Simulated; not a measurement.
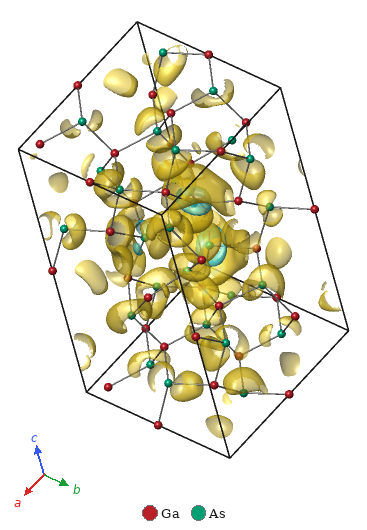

The picture shows: A gallium vacancy in GaAs (48-site supercell, charge −1 at the neutral defect's positions). Change of density from the neutral defect, for each electron added, positive where density is gained: yellow surfaces at +0.002 and cyan ones at −0.002 1/Å³, in the supercell (defect at the centre) seen at an oblique angle (the regions close to the nuclei are left out). Cores are masked to 0.8 Å (Ga) and 0.8 Å (As).

Host space group P6_3mc; k mesh 2×2×2, Gaussian smearing of 0.05 eV; spin-polarised; the charge is compensated by a uniform background, with no correction for the cell's size. The host cell comes from a database of computed structures, not from a measurement. The defect started at one place with small seeded moments; other sites and spin states weren't tried.

Method: DFT PBE, scalar-relativistic, plane waves, PAW.

In a PAW calculation such maps are meaningful between the atoms, not at the nuclei.

> Where does the charge come from or go?

The map is the change of the whole density, so it holds the host's screening as well as the carrier: under 10 % of it stands above the even share that like atoms far from the site hold, and about 15 % lies on the four atoms within 2.2 Å of the site, out of 47. Shares are sums over atomic cells sized by the Bader volumes. The moment goes from 0.0 to 0.6 μB; a value that isn't whole means levels partly filled, by the smearing or over the k-points. The charged cell has no gap at its Fermi level and the moment changes by less than the charge: the charge is exchanged largely with partly filled bands or levels, so in this small cell it isn't a clean charge state of the defect, whatever the isolated defect does. The neutral cell has no gap at its Fermi level: its highest electrons sit in a partly filled band, so moments needn't be whole; PBE's narrow gaps, its spreading of carriers and the small cell can add to this.

Cost: 4 timed runs behind this (inputs of 47 to 48 atoms) took 23 s to 8.2 min of wall time each, on 8 threads of Arm Neoverse V2. Launch command: `dft run input.yaml --threads 8 --pin off --max-ram 16384MiB --backend cpu --events-out ev --progress --plain --runs-dir out`. The machines were shared with other jobs. The program was a development build.
